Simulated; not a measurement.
# N: what the fields show

Input file:

```
crystal:
  lattice:
    - [4.40183494864, 0.0, 0.0]
    - [0.0, 4.40183494864, 0.0]
    - [0.0, 0.0, 5.71629246966]
  atoms:
    - { symbol: "N", position: [0.912258346174, 0.912258346174, 0.0] }
    - { symbol: "N", position: [0.587741653826, 0.412258346174, 0.5] }
    - { symbol: "N", position: [0.087741653826, 0.087741653826, 0.0] }
    - { symbol: "N", position: [0.412258346174, 0.587741653826, 0.5] }
kpoints:
  mp_grid: { grid: [6, 6, 4] }
scf:
  occupations: { method: fixed }
hamiltonian:
  xc: pbesol
  pseudopotentials: { kind: paw }
relax:
  f_tol: 0.002
  max_steps: 80
output:
  forces: true
  stress: true
  write_density: true
  write_potential: true
  elf: true
  volumetric_format: npy
```

Run with:

```sh
dft run input.yaml --threads 1 --pin off --max-ram 3072MiB --backend cpu --events-out ev --progress --plain --runs-dir out
```

Below, planes, directions and counts refer to the conventional cell (a = 4.40 Å, b = 4.40 Å, c = 5.72 Å, α = 90.00°, β = 90.00°, γ = 90.00°).

Space group P4₂/mnm; a cell that goes back to a database of computed crystals (as listed there, or changed since), not necessarily the ambient phase.

All numbers below come from DFT, PBEsol, PAW with the program's default frozen-core files, scalar-relativistic; relaxation of atoms.

In a PAW calculation such maps are meaningful between the atoms, not at the nuclei.

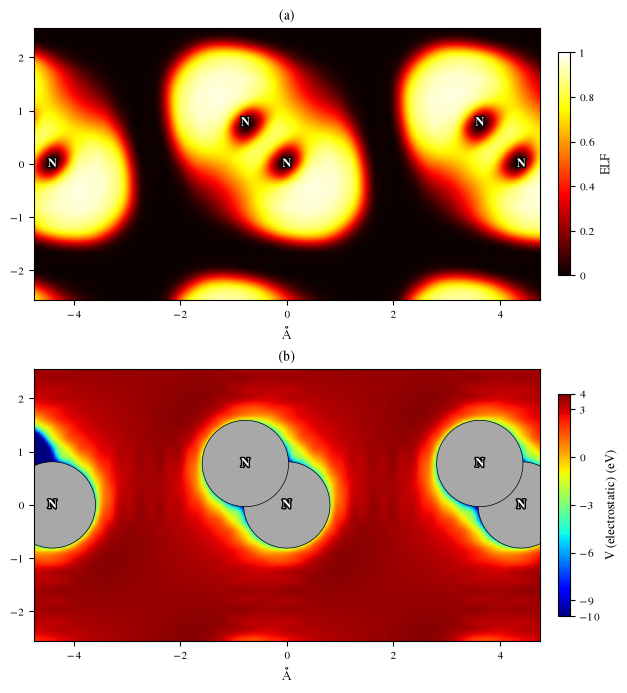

Figure 1. (a) electron localisation function; (b) electrostatic potential (local pseudopotential plus Hartree) felt by an electron on the (001) plane of the conventional cell. Grey discs cover the atomic cores in the potential map.

> What do the fields say about this system?

The section cuts through N sites.
N–N (1.10 Å): the ELF peaks at about 0.85 between the atoms (inside overlapping PAW spheres, so only a guide): a short, multiple covalent bond.
The ELF also peaks beside N, away from the bonds: lone-pair regions.
Outside the cores the potential energy rises away from the atoms and is highest about 1.5 Å from the nearest atoms; its zero is arbitrary.

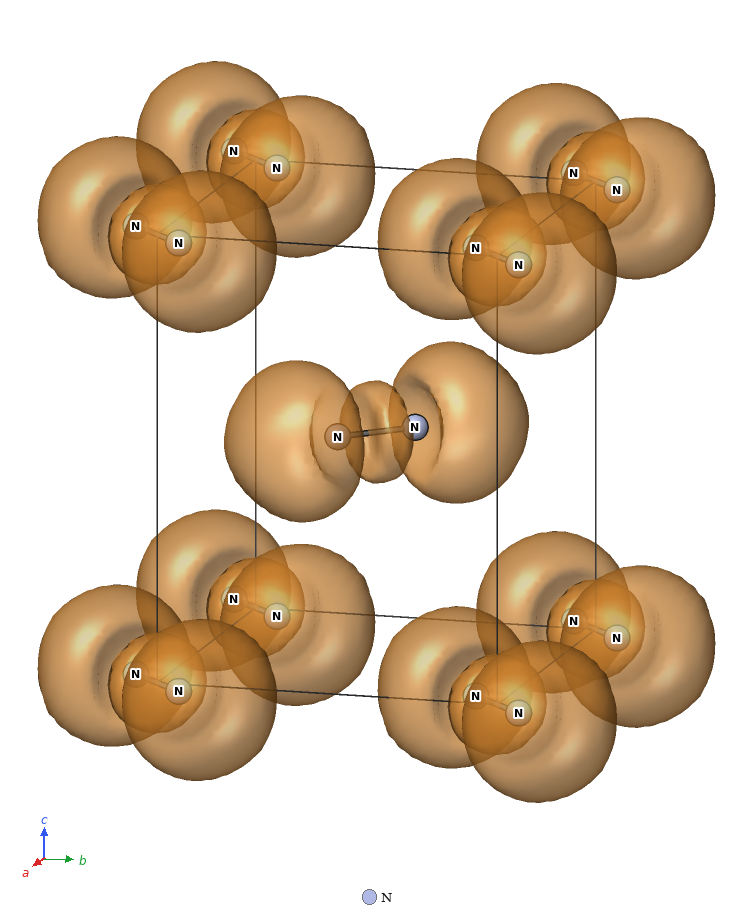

Figure 2. Isosurface of the ELF at 0.75 (orange), seen slightly off an axis. Only the valence region is drawn (cores and ρ < 0.01 e/Å³ removed). Sticks mark near contacts.

> Identify the bonds, lone pairs and shells in this picture.

The surface consists of two regions between bonded N–N atoms (shared pairs) and four lobes on N, pointing away from the bonds (lone pairs), counted in one cell of 4 atoms. Any copies at cell faces, edges or corners count once.

> Does the calculation give a band gap?

It is gapped, with a Kohn–Sham gap of 7.3 eV on the k-point mesh, an upper bound to the gap of this method.

The PBEsol relaxation behind this (4 atoms in its input) took 6.5 s on one thread of Intel Xeon Platinum 8488C (Sapphire Rapids), with a peak memory of 0.39 GiB. The host was shared, and the program was a development build.
